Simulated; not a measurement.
## Single-point calculation of Co3Si (part 1 of 2)

Co3Si (8 atoms in the cell), computed with DFT r2SCAN, scalar-relativistic, plane waves, PAW, spin-polarised.

The structure derives from a Materials Project entry. Figures and captions count atoms from 1; the log counts them from 0 in places.

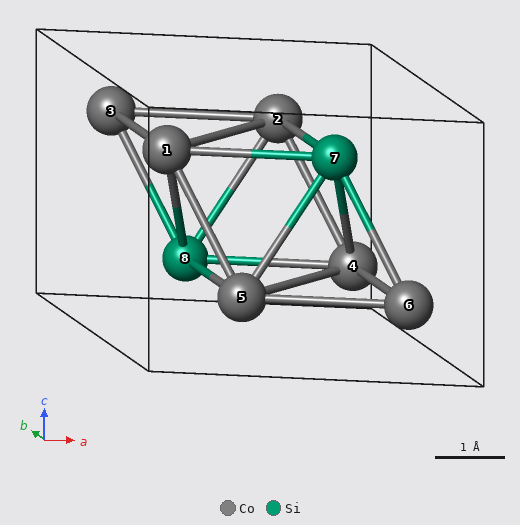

*The input geometry (ball-and-stick view of the cell of the calculation, seen slightly off an axis; atoms are numbered from 1 in the order of the input). An atom can appear more than once, as a periodic image.*

Key numbers

| quantity | value |
| --- | --- |
| outcome | converged |
| space group (tolerance 0.01 Å) | P6₃/mmc (194) |
| electrons treated | 110 |
| free energy | −32068.5582 eV |
| Fermi energy | 18.201 eV |
| gap on the k-point mesh | none (metallic) |
| net moment of the cell | 7.77 μB |
| integrated absolute moment | 9.29 μB |
| pressure | −1.99 GPa |
| largest force (length of the vector) | 0.262 eV/Å |
| hardware | 2 threads of Arm Neoverse V1, 24 GiB of memory available, shared host |
| wall time | 48 s (CPU time 94 s) |
| peak memory | 0.74 GiB |

Notes

The electronic state found may not be the lowest one. Warnings of the run: no lower state was ruled out.

Input
```yaml
crystal:
  lattice:
    - [4.976470242, 0.0, 0.0]
    - [-2.488235121, 4.3097496507, 0.0]
    - [0.0, 0.0, 3.972794]
  atoms:
    - { symbol: Co, position: [0.167472, 0.334944, 0.75], spin: 3.0 }
    - { symbol: Co, position: [0.665056, 0.832528, 0.75], spin: 3.0 }
    - { symbol: Co, position: [0.167472, 0.832528, 0.75], spin: 3.0 }
    - { symbol: Co, position: [0.832528, 0.665056, 0.25], spin: 3.0 }
    - { symbol: Co, position: [0.334944, 0.167472, 0.25], spin: 3.0 }
    - { symbol: Co, position: [0.832528, 0.167472, 0.25], spin: 3.0 }
    - { symbol: Si, position: [0.66666667, 0.33333333, 0.75] }
    - { symbol: Si, position: [0.33333333, 0.66666667, 0.25] }
basis:
  ecutwfc: 500
kpoints:
  mp_grid: { grid: [6, 6, 4] }
hamiltonian:
  xc: r2scan
scf:
  occupations: { method: gaussian, width: 0.1 }
  lower_state_search: "off"
output:
  forces: true
  stress: true
  eigenvalues: true
  populations: true
magnetization:
  spin_polarized: true
```

Launched with:
```bash
dft run input.yaml --threads 2 --pin off --max-ram 5120MiB --backend cpu --events-out ev --progress --plain --runs-dir out
```

Log
```
Engine: dft, aarch64-unknown-linux-gnu
Pseudopotentials: kind: paw
Pseudopotential: Co, paw, valence charge 17, recommended cutoff 500 eV (meta_gga), Co.paw
Pseudopotential: Si, paw, valence charge 4, recommended cutoff 500 eV (meta_gga), Si.paw
Functional definition: r2SCAN
  parameter k0 = 0.174
  parameter k1 = 0.065
  parameter a1 = 4.9479
  exchange = r2scan_x(k0 = k0, k1 = k1, a1 = a1)
  correlation = r2scan_c
Crystal: 8 atoms, lattice volume = 85.206 Å³
Basis set: ecut = 500 eV, 2169 PW (Γ), exchange–correlation on 160×160×120 points (64 copies of the dense FFT grid, shifted against one another)
Bands: 77, of which v1, the nominal top of the filled ones, is band 55 counted from 1 (54 counted from 0)
Symmetry: 24 space group operations
Space group: P63/mmc (ITA 194), of the structure as read, at distance tolerance 4.4e-5 Å
Magnetic group: BNS 194.263 (UNI 1493), of the structure as read, at distance tolerance 4.4e-5 Å
k-points: 21 of 144
Non-local potential: Co, projectors of the file, l = 0: 3, l = 1: 2, l = 2: 3, l = 3: 1
Non-local potential: Si, projectors of the file, l = 0: 2, l = 1: 2, l = 2: 2
PAW form: soft (Blöchl's): semilocal exchange-correlation on the pseudo side does not see the compensation charge
PAW frozen core: Co, regenerated for the run's functional (the file was generated under x = pbe(κ = 0.804, μ = 0.2195149727645171), c = pbe(β = 0.06672455060314922))
PAW frozen core: Si, regenerated for the run's functional (the file was generated under x = pbe(κ = 0.804, μ = 0.2195149727645171), c = pbe(β = 0.06672455060314922))
PAW one-centre angular grid: Co, 590 points (default); XC on 160 Gauss nodes
PAW one-centre angular grid: Si, 302 points (default); XC on 160 Gauss nodes
Initial density: superposition of atomic densities (chi_scale 0.1, normalization cell)
Starting moments: Σ|m| = 18 μB on 6 of 8 sites
Initial wavefunctions: pseudopotential atomic-orbital guess
Functional: x = r2scan, c = r2scan; τ floored in thin density (d = 2e-4 eV/Å³)
iter 1 solved again at ethr=9.22e-4 eV; its pass at ethr=3.10e-3 eV (dr2=1.01e0 eV) is discarded
SCF iter   1: F=-32067.563076 eV  HF=-32065.676490 eV  |F-HF|=1.89e0  |Δ(HF+E_count)|=         —  Δρ=9.83e-2 (↑9.83e-2 ↓8.88e-2)  dr2=1.01e0  dr2_τ=1.66e-1  dr2_m=6.66e0  M=11.115 μB ∫|m|=12.103 μB  β_m=0.78  ethr=9.22e-4  ⟨swp⟩=1.9  Hψ=16334  notcnv=0
Mixer restart at iter 1: flushing history
preconditioner: auto → Kerker (q_TF=auto, 2.847 Å⁻¹)  [metal: Δε(μ)=0.016 eV  Ē_g=10.591 eV  σ=0.100 eV  W_gap=0.09  n_scr=26 (ndim 8)  ℏωp=31.7 eV  f_vac=0.000  D(μ)=7.67/eV (n_scr^D=82)]
spin=Collinear: Kerker preconditioning applied to the charge; magnetization (m = ρ↑ − ρ↓) channel mixes plain (no charge-response kernel on spin).
spin-set hold released at iteration 1 (the charge has settled, or the pull on large starting moments outlasts its swing): the magnetisation degrees of freedom join the quasi-Newton model from the next iteration; the mixer history was flushed
SCF iter   2: F=-32067.905794 eV  HF=-32067.387206 eV  |F-HF|=5.19e-1  |Δ(HF+E_count)|=    1.71e0  Δρ=3.86e-2 (↑3.35e-2 ↓3.86e-2)  dr2=8.32e-1  dr2_τ=2.66e-2  dr2_m=9.03e-1  M=10.065 μB ∫|m|=11.606 μB  β_m=1.20  ethr=9.19e-4  ⟨swp⟩=3.0  Hψ=6062  notcnv=0  κ⁻¹=1.0e0(r=1)
SCF iter   3: F=-32068.176656 eV  HF=-32067.868168 eV  |F-HF|=3.08e-1  |Δ(HF+E_count)|=   4.81e-1  Δρ=1.28e-2 (↑1.13e-2 ↓1.28e-2)  dr2=5.57e-1  dr2_τ=1.20e-3  dr2_m=4.25e-2  M=9.154 μB ∫|m|=11.128 μB  β_m=1.20  ethr=7.56e-4  ⟨swp⟩=2.1  Hψ=4324  notcnv=0  defer=60  κ⁻¹=2.4e-2(r=2)
SCF iter   4: F=-32068.406204 eV  HF=-32068.365828 eV  |F-HF|=4.04e-2  |Δ(HF+E_count)|=   4.98e-1  Δρ=6.17e-3 (↑6.17e-3 ↓5.91e-3)  dr2=1.93e-1  dr2_τ=1.55e-3  dr2_m=2.09e-3  M=8.749 μB ∫|m|=10.555 μB  β_m=1.20  ethr=5.07e-4  ⟨swp⟩=2.4  Hψ=5360  notcnv=0  defer=336  κ⁻¹=1.1e-2(r=3)
SCF iter   5: F=-32068.519012 eV  HF=-32068.509628 eV  |F-HF|=9.38e-3  |Δ(HF+E_count)|=   1.44e-1  Δρ=8.07e-3 (↑6.37e-3 ↓8.07e-3)  dr2=1.71e-2  dr2_τ=5.78e-4  dr2_m=3.39e-2  M=8.153 μB ∫|m|=9.646 μB  β_m=1.20  ethr=1.75e-4  ⟨swp⟩=2.0  Hψ=5971  notcnv=0  defer=427  κ⁻¹=4.2e-3(r=4)
SCF iter   6: F=-32068.531308 eV  HF=-32068.507069 eV  |F-HF|=2.42e-2  |Δ(HF+E_count)|=   2.56e-3  Δρ=5.11e-3 (↑4.62e-3 ↓5.11e-3)  dr2=7.76e-3  dr2_τ=2.86e-4  dr2_m=1.07e-2  M=7.843 μB ∫|m|=9.346 μB  β_m=1.20  ethr=1.56e-5  ⟨swp⟩=2.0  Hψ=4617  notcnv=0  defer=427  κ⁻¹=2.5e-4(r=5)
SCF iter   7: F=-32068.541486 eV  HF=-32068.528579 eV  |F-HF|=1.29e-2  |Δ(HF+E_count)|=   2.15e-2  Δρ=4.61e-3 (↑3.65e-3 ↓4.61e-3)  dr2=4.09e-3  dr2_τ=1.97e-4  dr2_m=9.26e-3  M=7.776 μB ∫|m|=9.313 μB  β_m=1.20  ethr=7.05e-6  ⟨swp⟩=2.0  Hψ=5588  notcnv=0  defer=427  κ⁻¹=1.2e-4(r=6)
SCF iter   8: F=-32068.545171 eV  HF=-32068.538828 eV  |F-HF|=6.34e-3  |Δ(HF+E_count)|=   1.02e-2  Δρ=2.29e-3 (↑1.64e-3 ↓2.29e-3)  dr2=2.76e-3  dr2_τ=5.24e-5  dr2_m=3.80e-4  M=7.853 μB ∫|m|=9.371 μB  β_m=1.20  ethr=3.72e-6  ⟨swp⟩=2.0  Hψ=5296  notcnv=0  defer=424  κ⁻¹=1.0e-4(r=7)
SCF iter   9: F=-32068.550621 eV  HF=-32068.547386 eV  |F-HF|=3.24e-3  |Δ(HF+E_count)|=   8.56e-3  Δρ=3.29e-3 (↑3.29e-3 ↓2.41e-3)  dr2=2.26e-3  dr2_τ=8.09e-5  dr2_m=4.89e-3  M=7.871 μB ∫|m|=9.395 μB  β_m=1.20  ethr=2.51e-6  ⟨swp⟩=2.0  Hψ=5583  notcnv=0  defer=424  κ⁻¹=1.7e-5(r=8)
SCF iter  10: F=-32068.552660 eV  HF=-32068.550470 eV  |F-HF|=2.19e-3  |Δ(HF+E_count)|=   3.08e-3  Δρ=2.03e-3 (↑2.03e-3 ↓1.81e-3)  dr2=1.28e-3  dr2_τ=3.57e-5  dr2_m=1.85e-3  M=7.856 μB ∫|m|=9.383 μB  β_m=1.20  ethr=2.05e-6  ⟨swp⟩=1.9  Hψ=3845  notcnv=0  defer=424  κ⁻¹=7.5e-5(r=8)
SCF iter  11: F=-32068.557248 eV  HF=-32068.555674 eV  |F-HF|=1.57e-3  |Δ(HF+E_count)|=   5.20e-3  Δρ=1.19e-3 (↑1.19e-3 ↓5.69e-4)  dr2=5.57e-4  dr2_τ=1.23e-5  dr2_m=2.81e-4  M=7.790 μB ∫|m|=9.319 μB  β_m=1.20  ethr=1.17e-6  ⟨swp⟩=2.1  Hψ=5326  notcnv=0  defer=424  κ⁻¹=3.4e-5(r=8)
SCF iter  12: F=-32068.557317 eV  HF=-32068.556526 eV  |F-HF|=7.91e-4  |Δ(HF+E_count)|=   8.52e-4  Δρ=7.96e-4 (↑7.96e-4 ↓7.43e-4)  dr2=2.42e-4  dr2_τ=6.68e-6  dr2_m=2.70e-4  M=7.778 μB ∫|m|=9.305 μB  β_m=1.20  ethr=5.06e-7  ⟨swp⟩=2.5  Hψ=5449  notcnv=0  defer=424  κ⁻¹=4.4e-5(r=8)
SCF iter  13: F=-32068.558066 eV  HF=-32068.557992 eV  |F-HF|=7.36e-5  |Δ(HF+E_count)|=   1.47e-3  Δρ=3.84e-4 (↑1.49e-4 ↓3.84e-4)  dr2=4.86e-5  dr2_τ=2.28e-6  dr2_m=2.27e-5  M=7.761 μB ∫|m|=9.277 μB  β_m=1.20  ethr=2.20e-7  ⟨swp⟩=2.1  Hψ=5315  notcnv=0  defer=424  κ⁻¹=6.1e-5(r=8)
SCF iter  14: F=-32068.558171 eV  HF=-32068.558142 eV  |F-HF|=2.87e-5  |Δ(HF+E_count)|=   1.50e-4  Δρ=1.86e-4 (↑1.25e-4 ↓1.86e-4)  dr2=1.41e-5  dr2_τ=9.86e-7  dr2_m=3.79e-6  M=7.756 μB ∫|m|=9.266 μB  β_m=1.20  ethr=4.42e-8  ⟨swp⟩=2.5  Hψ=5278  notcnv=0  defer=424  κ⁻¹=5.1e-5(r=8)
SCF iter  15: F=-32068.558183 eV  HF=-32068.558175 eV  |F-HF|=7.94e-6  |Δ(HF+E_count)|=   3.25e-5  Δρ=6.07e-5 (↑5.08e-5 ↓6.07e-5)  dr2=3.18e-6  dr2_τ=7.73e-8  dr2_m=3.02e-7  M=7.763 μB ∫|m|=9.273 μB  β_m=1.20  ethr=1.28e-8  ⟨swp⟩=2.0  Hψ=4739  notcnv=0  defer=424  κ⁻¹=1.6e-4(r=8)
SCF iter  16: F=-32068.558192 eV  HF=-32068.558188 eV  |F-HF|=3.27e-6  |Δ(HF+E_count)|=   1.35e-5  Δρ=3.78e-5 (↑3.29e-5 ↓3.78e-5)  dr2=5.94e-7  dr2_τ=3.39e-8  dr2_m=5.98e-7  M=7.766 μB ∫|m|=9.275 μB  β_m=1.20  ethr=2.89e-9  ⟨swp⟩=2.1  Hψ=5151  notcnv=0  defer=424  κ⁻¹=3.0e-5(r=8)
SCF iter  17: F=-32068.558193 eV  HF=-32068.558191 eV  |F-HF|=2.45e-6  |Δ(HF+E_count)|=   2.50e-6  Δρ=2.67e-5 (↑1.55e-5 ↓2.67e-5)  dr2=3.88e-7  dr2_τ=1.43e-8  dr2_m=1.80e-7  M=7.768 μB ∫|m|=9.277 μB  β_m=1.20  ethr=5.40e-10  ⟨swp⟩=2.0  Hψ=5156  notcnv=0  defer=424  κ⁻¹=1.1e-5(r=8)
SCF iter  18: F=-32068.558194 eV  HF=-32068.558194 eV  |F-HF|=6.79e-7  |Δ(HF+E_count)|=   3.01e-6  Δρ=2.21e-5 (↑1.60e-5 ↓2.21e-5)  dr2=1.17e-7  dr2_τ=4.54e-9  dr2_m=2.41e-7  M=7.770 μB ∫|m|=9.279 μB  β_m=1.20  ethr=3.53e-10  ⟨swp⟩=2.5  Hψ=5265  notcnv=0  defer=424  κ⁻¹=6.1e-6(r=8)
SCF iter  19: F=-32068.558195 eV  HF=-32068.558195 eV  |F-HF|=2.11e-7  |Δ(HF+E_count)|=   9.39e-7  Δρ=6.38e-6 (↑6.38e-6 ↓6.12e-6)  dr2=1.94e-8  dr2_τ=1.09e-9  dr2_m=1.60e-8  M=7.772 μB ∫|m|=9.281 μB  β_m=1.20  ethr=9.09e-11  ⟨swp⟩=10.0  Hψ=15665  notcnv=0  κ⁻¹=1.2e-5(r=8)
SCF iter  20: F=-32068.558195 eV  HF=-32068.558195 eV  |F-HF|=7.05e-8  |Δ(HF+E_count)|=   2.42e-7  Δρ=4.25e-6 (↑3.49e-6 ↓4.25e-6)  dr2=5.35e-9  dr2_τ=2.09e-10  dr2_m=8.91e-9  M=7.772 μB ∫|m|=9.282 μB  β_m=1.20  ethr=1.77e-11  ⟨swp⟩=3.6  Hψ=8636  notcnv=0  κ⁻¹=6.9e-6(r=8)
SCF iter  21: F=-32068.558195 eV  HF=-32068.558195 eV  |F-HF|=1.52e-8  |Δ(HF+E_count)|=   9.80e-8  Δρ=2.13e-6 (↑1.32e-6 ↓2.13e-6)  dr2=1.56e-9  dr2_τ=4.07e-11  dr2_m=1.64e-9  M=7.773 μB ∫|m|=9.282 μB  ethr=4.86e-12  ⟨swp⟩=3.9  Hψ=9141  notcnv=0
SCF 1 converged in 21 iterations: F = -32068.558195 eV  dr2 = 1.56e-9
  greatest PAW one-centre occupation: 1.004 electrons in one spin orbital (limit 2), on the Co atom at site 5 (counted from 0), in its partial waves of l = 1
```

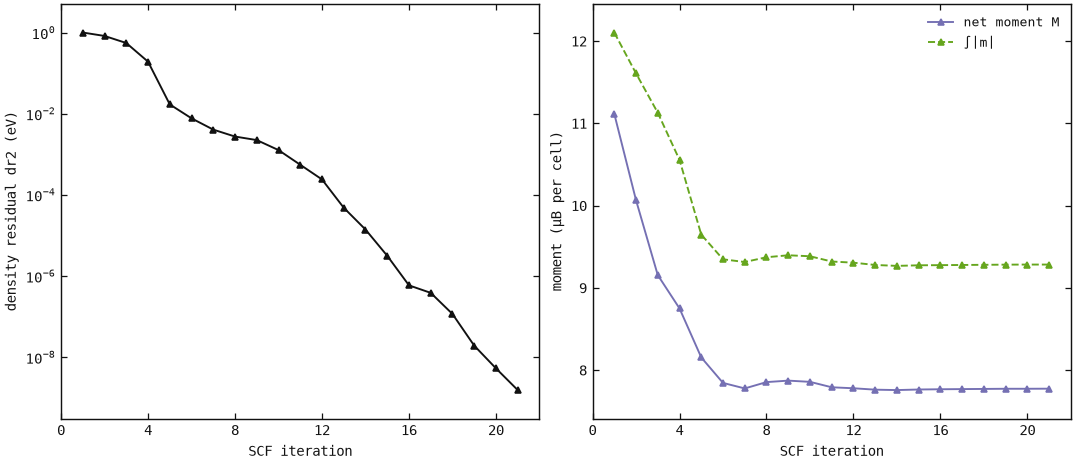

*Convergence of the self-consistent field: density residual dr2 and magnetic moment against the SCF iteration.*

The residual falls at every step. The net moment goes from 11.1 to 7.8 μB per cell.
